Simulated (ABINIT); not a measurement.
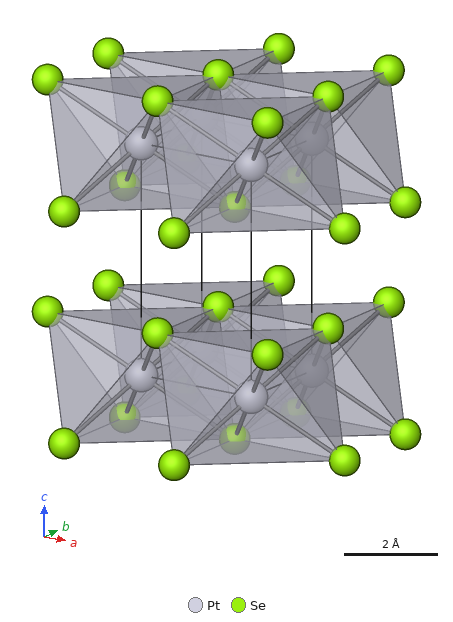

*The structure as given in the input (polyhedral view of the cell of the calculation, seen slightly off an axis; polyhedra are completed across the faces of the cell). An atom can appear more than once, as a periodic image.*

# Single-point calculation, with input and output: PtSe2

- system: PtSe2 (P-3m1, 3 atoms in the cell)
- method: Kohn-Sham DFT of a periodic cell, PBE, JTH PAW PBE v2.0, no spin polarisation (ABINIT 10.8.3)

The structure derives from an entry of the Crystallography Open Database. The geometry was changed: uniaxial strain of 0 %.

Log
```
.Version 10.8.3 of ABINIT
 Symmetries : space group P-3 m 1 (#164); Bravais hP (primitive hexag.)
================================================================================
 Values of the parameters that define the memory need of the present run
     intxc =       0    ionmov =       0      iscf =      17    lmnmax =      18
     lnmax =       6     mgfft =      36  mpssoang =       3    mqgrid =    3001
     natom =       3  nloc_mem =       2    nspden =       1   nspinor =       1
    nsppol =       1      nsym =      12    n1xccc =       1    ntypat =       2
    occopt =       3   xclevel =       2
       mpw =        1267          nfft =       26244          nkpt =          40
 PAW method is used; the additional fine FFT grid is defined by:
   mgfftf=        50    nfftf =     64800
================================================================================
================================================================================

--------------------------------------------------------------------------------
------------- Echo of variables that govern the present computation ------------
--------------------------------------------------------------------------------
 -outvars: echo values of preprocessed input variables --------
            acell      1.8897261259E+00  1.8897261259E+00  1.8897261259E+00 Bohr
              amu      1.95080000E+02  7.89600000E+01
             ecut      1.60000000E+01 Hartree
           enunit           2
              ixc          11
         kptrlatt        8    0    0      0    8    0      0    0    5
          kptrlen      4.78289682E+01
            natom           3
            nband          15
            ngfft          27      27      36
          ngfftdg          36      36      50
             nkpt          40
            nstep         100
             nsym          12
           ntypat           2
           occopt           3
        pawecutdg      3.20000000E+01 Hartree
         pawxcdev           0
        prtebands           0
           prteig           0
           prtpot           1
         prtvclmb           1
           prtvha           1
            prtwf           0
            rprim      3.7240000000E+00  0.0000000000E+00  0.0000000000E+00
                      -1.8620000000E+00  3.2250786037E+00  0.0000000000E+00
                       0.0000000000E+00  0.0000000000E+00  5.0620000000E+00
          spgroup         164
           tolvrs      1.00000000E-09
           tsmear      1.83747000E-03 Hartree
            typat      1  2  2
           useylm           1
           xangst      0.0000000000E+00  0.0000000000E+00  0.0000000000E+00
                       1.8620000000E+00  1.0750262012E+00  3.7964999991E+00
                       9.4261207053E-18  2.1500524025E+00  1.2655000009E+00
            xcart      0.0000000000E+00  0.0000000000E+00  0.0000000000E+00
                       3.5186700464E+00  2.0315050985E+00  7.1743452354E+00
                       1.7812786563E-17  4.0630101970E+00  2.3914484140E+00
             xred      0.0000000000E+00  0.0000000000E+00  0.0000000000E+00
                       6.6666666667E-01  3.3333333333E-01  7.4999999983E-01
                       3.3333333333E-01  6.6666666667E-01  2.5000000017E-01
            znucl       78.00000   34.00000

================================================================================

 chkinp: Checking input parameters for consistency.

================================================================================
== DATASET  1 ==================================================================

--- !DatasetInfo
iteration_state: {dtset: 1, }
dimensions: {natom: 3, nkpt: 40, mband: 15, nsppol: 1, nspinor: 1, nspden: 1, mpw: 1267, }
cutoff_energies: {ecut:  16.0, pawecutdg:  32.0, }
electrons: {nelect:   2.20000000E+01, charge:   0.00000000E+00, occopt:   3.00000000E+00, tsmear:   1.83747000E-03, }
meta: {optdriver: 0, ionmov: 0, optcell: 0, iscf: 17, paral_kgb: 0, }
...

 Exchange-correlation functional for the present dataset will be:
  GGA: Perdew-Burke-Ernzerhof functional - ixc=11
  J.P.Perdew, K.Burke, M.Ernzerhof, PRL 77, 3865 (1996)

 Real(R)+Recip(G) space primitive vectors, cartesian coordinates (Bohr,Bohr^-1):
 R(1)=  7.0373401  0.0000000  0.0000000  G(1)=  0.1420991  0.0820410  0.0000000
 R(2)= -3.5186700  6.0945153  0.0000000  G(2)=  0.0000000  0.1640820  0.0000000
 R(3)=  0.0000000  0.0000000  9.5657936  G(3)=  0.0000000  0.0000000  0.1045392
 Unit cell volume ucvol=  4.1026902E+02 bohr^3
 Angles (23,13,12)=  9.00000000E+01  9.00000000E+01  1.20000000E+02 degrees

 Coarse grid specifications (used for wave-functions):

 getcut: wavevector=  0.0000  0.0000  0.0000  ngfft=  27  27  36
         ecut(hartree)=     16.000   => boxcut(ratio)=   2.05384

 Fine grid specifications (used for densities):

 getcut: wavevector=  0.0000  0.0000  0.0000  ngfft=  36  36  50
         ecut(hartree)=     32.000   => boxcut(ratio)=   2.00888

--- Pseudopotential description ------------------------------------------------
- pspini: atom type   1  psp file is ./Pt.GGA_PBE-JTH.xml
 Pseudopotential format is: paw10
 basis_size (lnmax)=  6 (lmn_size= 18), orbitals=   0   0   1   1   2   2
 Spheres core radius: rc_sph= 2.51621648
 Shapefunction is SIN type: shapef(r)=[sin(pi*r/rshp)/(pi*r/rshp)]**2
 Radius for shape functions =  2.25451594
 Compensation charge density is not taken into account in XC energy/potential

- pspini: atom type   2  psp file is ./Se.GGA_PBE-JTH.xml
 Pseudopotential format is: paw10
 basis_size (lnmax)=  4 (lmn_size=  8), orbitals=   0   0   1   1
 Spheres core radius: rc_sph= 2.21132333
 Shapefunction is BESSEL type: shapef(r,l)=aa(1,l)*jl(q(1,l)*r)+aa(2,l)*jl(q(2,l)*r)
 Radius for shape functions =  2.00656599
 Compensation charge density is not taken into account in XC energy/potential

   2.07420303E+03                                ecore*ucvol(ha*bohr**3)
--------------------------------------------------------------------------------

================================================================================

--- !BeginCycle
iteration_state: {dtset: 1, }
solver: {iscf: 17, nstep: 100, nline: 4, wfoptalg: 10, }
tolerances: {tolvrs: 1.00E-09, }
...

     iter   Etot(hartree)      deltaE(h)  residm     nres2
 ETOT  1  -46.147919810014    -4.615E+01 6.008E-02 1.030E+01
 ETOT  2  -46.315195694476    -1.673E-01 1.325E-02 1.233E+01
 ETOT  3  -46.201117331642     1.141E-01 6.389E-03 8.436E-01
 ETOT  4  -46.216114566175    -1.500E-02 2.604E-03 2.034E-01
 ETOT  5  -46.216402467366    -2.879E-04 9.247E-04 2.595E-02
 ETOT  6  -46.216446195082    -4.373E-05 4.148E-04 6.825E-03
 ETOT  7  -46.216397671283     4.852E-05 9.861E-05 1.673E-03
 ETOT  8  -46.216411606591    -1.394E-05 4.726E-05 2.006E-04
 ETOT  9  -46.216411391296     2.153E-07 2.243E-05 8.159E-05
 ETOT 10  -46.216411039988     3.513E-07 6.641E-06 6.531E-06
 ETOT 11  -46.216411138763    -9.877E-08 6.339E-06 6.971E-07
 ETOT 12  -46.216411146775    -8.011E-09 1.839E-06 4.117E-07
 ETOT 13  -46.216411145083     1.691E-09 1.812E-06 1.366E-07
 ETOT 14  -46.216411145183    -9.914E-11 5.165E-07 3.060E-08
 ETOT 15  -46.216411145157     2.520E-11 5.234E-07 1.329E-08
 ETOT 16  -46.216411145113     4.443E-11 1.468E-07 1.349E-09
 ETOT 17  -46.216411145138    -2.460E-11 1.530E-07 4.632E-10

 At SCF step   17       nres2   =  4.63E-10 < tolvrs=  1.00E-09 =>converged.

 Cartesian components of stress tensor (hartree/bohr^3)
  sigma(1 1)= -2.92291368E-04  sigma(3 2)=  0.00000000E+00
  sigma(2 2)= -2.92291368E-04  sigma(3 1)=  0.00000000E+00
  sigma(3 3)= -2.20208465E-04  sigma(2 1)=  0.00000000E+00

--- !ResultsGS
iteration_state: {dtset: 1, }
comment   : Summary of ground state results
lattice_vectors:
- [  7.0373401,   0.0000000,   0.0000000, ]
- [ -3.5186700,   6.0945153,   0.0000000, ]
- [  0.0000000,   0.0000000,   9.5657936, ]
lattice_lengths: [   7.03734,    7.03734,    9.56579, ]
lattice_angles: [ 90.000,  90.000, 120.000, ] # degrees, (23, 13, 12)
lattice_volume:   4.1026902E+02
convergence: {deltae: -2.460E-11, res2:  4.632E-10, residm:  1.530E-07, diffor: null, }
etotal    :  -4.62164111E+01
entropy   :   0.00000000E+00
fermie    :   1.41462335E-01
cartesian_stress_tensor: # hartree/bohr^3
- [ -2.92291368E-04,   0.00000000E+00,   0.00000000E+00, ]
- [  0.00000000E+00,  -2.92291368E-04,   0.00000000E+00, ]
- [  0.00000000E+00,   0.00000000E+00,  -2.20208465E-04, ]
pressure_GPa:   7.8926E+00
xred      :
- [  0.0000E+00,   0.0000E+00,   0.0000E+00, Pt]
- [  6.6667E-01,   3.3333E-01,   7.5000E-01, Se]
- [  3.3333E-01,   6.6667E-01,   2.5000E-01, Se]
cartesian_forces: # hartree/bohr
- [ -0.00000000E+00,  -0.00000000E+00,  -0.00000000E+00, ]
- [ -4.78278225E-30,   8.28402186E-30,  -1.34889764E-02, ]
- [  4.78278225E-30,  -8.28402186E-30,   1.34889764E-02, ]
force_length_stats: {min:   0.00000000E+00, max:   1.34889764E-02, mean:   8.99265090E-03, }
...

 Integrated electronic density in atomic spheres:
 ------------------------------------------------
 Atom  Sphere_radius  Integrated_density
    1        2.51622          8.73191968
    2        2.21132          3.91409910
    3        2.21132          3.91409910

================================================================================

 ----iterations are completed or convergence reached----

 Mean square residual over all n,k,spin=   83.937E-11; max=  15.302E-08
 reduced coordinates (array xred) for    3 atoms
       0.000000000000      0.000000000000      0.000000000000
       0.666666666667      0.333333333333      0.749999999829
       0.333333333333      0.666666666667      0.250000000171
 rms dE/dt=  6.0827E-02; max dE/dt=  1.2903E-01; dE/dt below (all hartree)
    1       0.000000000000      0.000000000000      0.000000000000
    2       0.000000000000     -0.000000000000      0.129032764369
    3      -0.000000000000      0.000000000000     -0.129032764369

 cartesian coordinates (angstrom) at end:
    1      0.00000000000000     0.00000000000000     0.00000000000000
    2      1.86200000000000     1.07502620123333     3.79649999913411
    3      0.00000000000000     2.15005240246667     1.26550000086589

 cartesian forces (hartree/bohr) at end:
    1     -0.00000000000000    -0.00000000000000    -0.00000000000000
    2     -0.00000000000000     0.00000000000000    -0.01348897635669
    3      0.00000000000000    -0.00000000000000     0.01348897635669
 frms,max,avg= 6.3587644E-03 1.3488976E-02   0.000E+00  0.000E+00  0.000E+00 h/b

 cartesian forces (eV/Angstrom) at end:
    1     -0.00000000000000    -0.00000000000000    -0.00000000000000
    2     -0.00000000000000     0.00000000000000    -0.69363105287080
    3      0.00000000000000    -0.00000000000000     0.69363105287080
 frms,max,avg= 3.2698081E-01 6.9363105E-01   0.000E+00  0.000E+00  0.000E+00 e/A
 length scales=  1.889726125908  1.889726125908  1.889726125908 bohr
              =  1.000000000000  1.000000000000  1.000000000000 angstroms
 Fermi (or HOMO) energy (hartree) =   0.14146   Average Vxc (hartree)=  -0.39090
 Eigenvalues (hartree) for nkpt=  40  k points:
 kpt#   1, nband= 15, wtk=  0.00313, kpt=  0.0000  0.0000  0.0000 (reduced coord)
  -0.43810   -0.33451   -0.12504   -0.09902   -0.09902   -0.00862   -0.00862    0.04459
   0.10082    0.10082    0.15519    0.19278    0.19278    0.27317    0.29431
      occupation numbers for kpt#   1
   2.00000    2.00000    2.00000    2.00000    2.00000    2.00000    2.00000    2.00000
   2.00000    2.00000    0.00114    0.00000    0.00000    0.00000    0.00000
 prteigrs : prtvol=0 or 1, do not print more k-points.

 Fermi (or HOMO) energy (eV) =   3.84939   Average Vxc (eV)= -10.63680
 Eigenvalues (   eV  ) for nkpt=  40  k points:
 kpt#   1, nband= 15, wtk=  0.00313, kpt=  0.0000  0.0000  0.0000 (reduced coord)
 -11.92118   -9.10244   -3.40255   -2.69452   -2.69452   -0.23451   -0.23451    1.21330
   2.74346    2.74346    4.22280    5.24592    5.24592    7.43327    8.00867
 prteigrs : prtvol=0 or 1, do not print more k-points.

--- !EnergyTerms
iteration_state     : {dtset: 1, }
comment             : Components of total free energy in Hartree
kinetic             :  1.47812857477972E+01
hartree             :  8.14891396946285E+00
xc                  : -1.55712457946330E+01
Ewald energy        : -4.30911327896093E+01
psp_core            :  5.05571455010832E+00
local_psp           : -2.50538120901152E+01
PAW spherical_terms :  9.51409072634704E+00
internal            : -4.62161856806421E+01
'-kT*entropy'       : -2.08249057687300E-04
total_energy        : -4.62163939296998E+01
total_energy_eV     : -1.25761214611747E+03
...

--- !EnergyTermsDC
iteration_state     : {dtset: 1, }
comment             : '"Double-counting" decomposition of free energy'
band_energy         : -1.76185762437352E+00
Ewald energy        : -4.30911327896093E+01
psp_core            :  5.05571455010832E+00
xc_dc               : -1.31316513810737E+01
PAW spherical_terms :  6.71272434886831E+00
internal            : -4.62162028960799E+01
'-kT*entropy'       : -2.08249057687300E-04
total_energy_dc     : -4.62164111451376E+01
total_energy_dc_eV  : -1.25761261457340E+03
...

--- !EnergyTermsWithPAWCore
iteration_state     : {dtset: 1, }
comment             : 'Components of total free energy, including PAW core contributions'
Total energy        : -2.32739614579278E+04
Total energy DC     : -2.32739614751432E+04
Total energy (eV)   : -6.33316754705748E+05
Total energy DC (eV): -6.33316755174204E+05
...

 Cartesian components of stress tensor (hartree/bohr^3)
  sigma(1 1)= -2.92291368E-04  sigma(3 2)=  0.00000000E+00
  sigma(2 2)= -2.92291368E-04  sigma(3 1)=  0.00000000E+00
  sigma(3 3)= -2.20208465E-04  sigma(2 1)=  0.00000000E+00

-Cartesian components of stress tensor (GPa)         [Pressure=  7.8926E+00 GPa]
- sigma(1 1)= -8.59950895E+00  sigma(3 2)=  0.00000000E+00
- sigma(2 2)= -8.59950895E+00  sigma(3 1)=  0.00000000E+00
- sigma(3 3)= -6.47875673E+00  sigma(2 1)=  0.00000000E+00

== END DATASET(S) ==============================================================
================================================================================

 -outvars: echo values of variables after computation  --------
            acell      1.8897261259E+00  1.8897261259E+00  1.8897261259E+00 Bohr
           etotal     -4.6216411145E+01
            fcart     -0.0000000000E+00 -0.0000000000E+00 -0.0000000000E+00
                      -4.7827822509E-30  8.2840218600E-30 -1.3488976357E-02
                       4.7827822509E-30 -8.2840218600E-30  1.3488976357E-02
            rprim      3.7240000000E+00  0.0000000000E+00  0.0000000000E+00
                      -1.8620000000E+00  3.2250786037E+00  0.0000000000E+00
                       0.0000000000E+00  0.0000000000E+00  5.0620000000E+00
           strten     -2.9229136808E-04 -2.9229136813E-04 -2.2020846536E-04
                       0.0000000000E+00  0.0000000000E+00  0.0000000000E+00
           xangst      0.0000000000E+00  0.0000000000E+00  0.0000000000E+00
                       1.8620000000E+00  1.0750262012E+00  3.7964999991E+00
                       9.4261207053E-18  2.1500524025E+00  1.2655000009E+00
             xred      0.0000000000E+00  0.0000000000E+00  0.0000000000E+00
                       6.6666666667E-01  3.3333333333E-01  7.4999999983E-01
                       3.3333333333E-01  6.6666666667E-01  2.5000000017E-01
 Calculation completed.
```

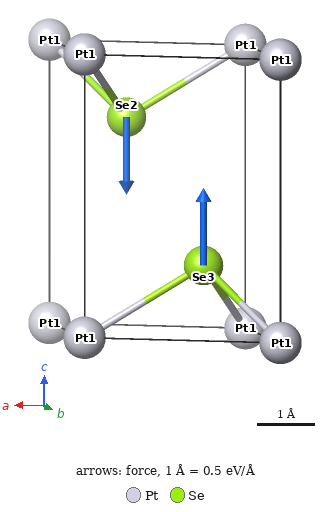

*Forces on the atoms as blue arrows (ball-and-stick view of the cell of the calculation, seen at an oblique angle; atoms are numbered from 1 in the order of the input).*

The largest act on Se2, Se3 (0.69 eV/Å). The geometry is not a stationary point of this energy.

This output came from the following input.

The input
```
# Pseudopotentials
pp_dirpath "./"
pseudos "Pt.GGA_PBE-JTH.xml, Se.GGA_PBE-JTH.xml"

# Structure
acell 3*1.0 Angstrom
rprim
     3.7240000000     0.0000000000     0.0000000000
    -1.8620000000     3.2250786037     0.0000000000
     0.0000000000     0.0000000000     5.0620000000
ntypat 2
znucl 78 34
natom 3
typat 1 2 2
xcart
     0.0000000000     0.0000000000     0.0000000000
     3.5186700444     2.0315050969     7.1743452321
    -0.0000000004     4.0630101945     2.3914484107

# Plane-wave basis
ecut 16.0
pawecutdg 32.0
pawxcdev 0

# k points
kptopt 1
ngkpt 8 8 5
nshiftk 1
shiftk 0.0 0.0 0.0

# Exchange and correlation
ixc 11

# Bands and occupations
nband 15
occopt 3
tsmear 0.00183747

# SCF cycle
nstep 100
tolvrs 1.0e-9

# Output
iomode 3
prtwf 0
prteig 0
prtebands 0
enunit 2
prtden 1
prtvha 1
prtvclmb 1
prtpot 1
```

Run as:
```bash
abinit run.abi > log 2>&1
```

Summary

```csv
quantity,value
outcome,converged
space group (tolerance 0.01 Å),P-3m1 (164)
electrons treated,22
free energy,−1257.6126 eV
Fermi energy,3.849 eV
gap on the k-point mesh,none (metallic)
pressure,7.89 GPa
largest force (length of the vector),0.694 eV/Å
hardware,"1 thread of Arm Neoverse V1, 24 GiB of memory available, shared host"
wall time,39 s
peak memory,0.13 GiB
```

Spin–orbit coupling is left out, which matters for Pt. The cell is under a pressure of 7.9 GPa at this level, so it is not at its volume of zero pressure.
